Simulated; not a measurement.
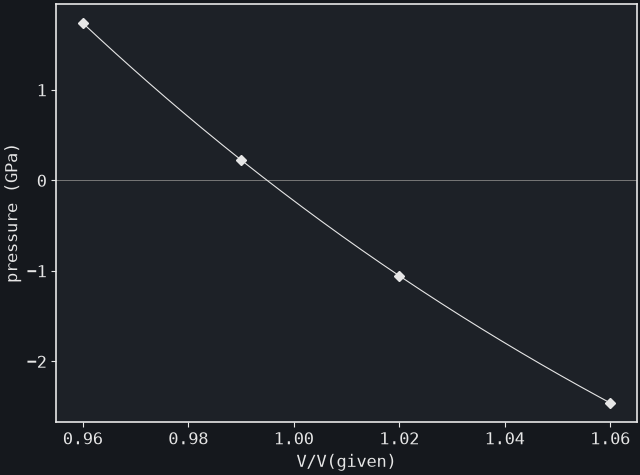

Caption: Pressure against V/V(given) for TePb, space group Fm-3m (No. 225).

V(given) is 33.60 Å³/atom.

The pressure falls from 1.738 GPa at V/V(given) 0.96 to −2.459 GPa at 1.06, and changes sign near 1.00.

How it was computed, with an electronic-structure code: periodic Kohn-Sham DFT of a crystal at fixed atoms, scaled to the stated factor times the given cell; pressure positive in compression. Level: PBEsol, no spin-orbit coupling.

| setting | value |
| --- | --- |
| method | all-electron PAW |
| relativity | scalar |
| k mesh | 10×10×10 |
| occupations | Fermi–Dirac |
| smearing width | 0.03 eV |
| nucleus | Gaussian |

Cell as given: a = 4.564 Å, b = 4.564 Å, c = 4.564 Å, α = 60.00°, β = 60.00°, γ = 60.00°; 2 atoms.

Keep in mind: no spin-orbit coupling on heavy atoms.

Cost: 4 timed runs behind this (inputs of 2 atoms) needed 6.6 to 7.2 s of wall time each, on one thread of Arm Neoverse V1. The hosts were shared, so the times are rough. The program was a development build.
